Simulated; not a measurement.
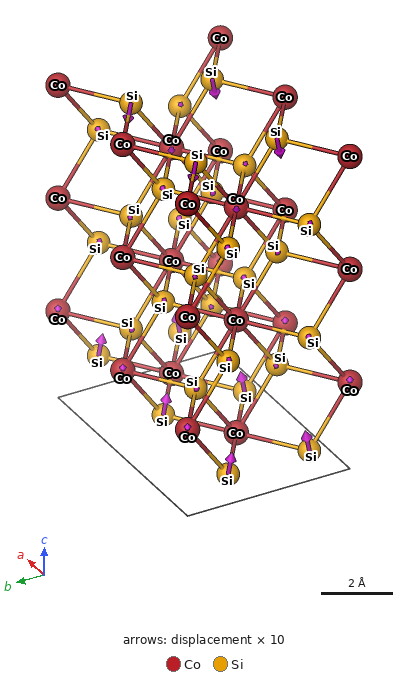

A relaxation of a slab of composition CoSi$_{2}$ (cut from the Fm-3m phase). The starting structure is drawn; purple arrows show the displacements, 10 times their true length.

Style: ball-and-stick. Shown: the 2 × 1 repeat of the cell, outlined in the plane, without the vacuum, from a free direction.

Case: (1 1 0) slab, atoms relaxed. The slab is the (1 1 0) face of CoSi2.

All numbers below come from DFT PBEsol, scalar-relativistic, plane waves, PAW. (plane-wave cutoff 420 eV; k-point mesh 9 × 7 × 1; occupations gaussian; smearing width 0.1 eV; no spin polarisation; dipole correction; atoms relaxed in a fixed cell; force threshold 0.02 eV/Å; at most 60 steps)

Question: What did the optimiser do to the structure, and how much energy did it gain?

Answer: The largest moves relative to the structure's centre, 0.074 Å, are those of Si atoms. By element the largest moves are Si 0.074 Å, Co 0.022 Å. The cell stays as it was. Some distances before and after: Co–Si 2.300 → 2.268 Å, Co–Si 2.300 → 2.294 Å. Bond angles that change, for instance: Si–Co–Si 180.0° → 175.9°, Co–Si–Co 109.5° → 111.6°. The energy falls by 69.4 meV per cell of the calculation in 4 accepted moves (5 points after the start). Largest force component: 0.36 eV/Å at the start, 0.013 eV/Å at the end. The line search rejected the trial step at point 4 of the run, counted from 0.

Limits of the set-up: an element that often carries a moment was run without spin polarisation.

The PBEsol relaxation behind this (18 atoms in its input) took 9.4 min of wall time on 2 threads of Arm Neoverse V1, with a peak memory of 1.3 GiB. Command: `dft run input.yaml --threads 2 --pin off --max-ram 5120MiB --backend cpu --events-out ev --progress --plain --runs-dir out`. The host was shared, and the program was a development build.
